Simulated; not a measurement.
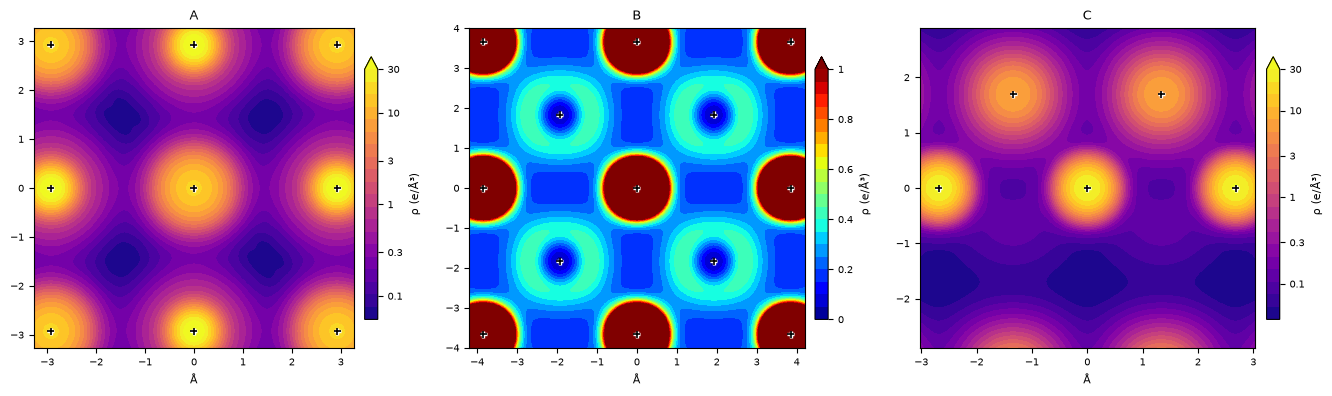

The valence electron density of 3 systems, each on a plane through atoms (crosses mark nuclei in the plane).

These are results of Kohn-Sham DFT of a periodic cell, HSE06, built-in PAW, not measurements.

System 1: HgSe, the (010) plane of the conventional cell. Space group Fm-3m; a structure from a database of computed crystals, not necessarily the ambient phase; computed pressure about −3 GPa in this cell.

System 2: TiSi, the (001) plane of the conventional cell. Space group Amm2; a structure from a database of computed crystals, not necessarily the ambient phase; computed pressure about −7 GPa in this cell.

```xyz
4
Lattice="3.8489 0.0000 0.0000 0.0000 3.6609 0.0000 0.0000 0.0000 4.3353" Properties=species:S:1:pos:R:3 pbc="T T T"
Ti    0.0000    0.0000    0.1944
Ti    0.0000    1.8305    2.3620
Si    1.9245    1.8305    0.2456
Si    1.9245    0.0000    2.4133
```

System 3: MgO, the (110) plane of the conventional cell. Space group P-6m2; a structure from a database of computed crystals, not necessarily the ambient phase; computed pressure about −6 GPa in this cell.

```yaml
crystal:
  lattice:
    - [2.93802, 0.00000, 0.00000]
    - [-1.46901, 2.54440, 0.00000]
    - [0.00000, 0.00000, 2.67968]
  atoms:
    - { symbol: Mg, position: [0.00000, 0.00000, 0.00000] }
    - { symbol: O, position: [0.33333, 0.66667, 0.50000] }
```

Question: Match each panel to its system.

Answer: Panel A is system 1, HgSe: the plane holds Hg and Se. Hg–Se (2.92 Å): ρ is about 0.25 e/Å³ halfway. Panel B is system 2, TiSi: the plane holds Ti and Si. Ti–Si (2.66 Å): ρ is about 0.28 e/Å³ halfway. Panel C is system 3, MgO: the plane holds Mg and O. Mg–O (2.16 Å): ρ at the midpoint is about 0.31 e/Å³.

Wall times with 2 atoms in the input: HSE06 single point (2 runs), 15 to 28 s each; HSE06 band structure, 54 s. They ran on one NVIDIA H100 GPU, with 2 threads of AMD EPYC 7R13 (Zen 3). The times give a sense of scale, and aren't a controlled comparison. The hosts were shared, so the times are rough. The program was a development build.
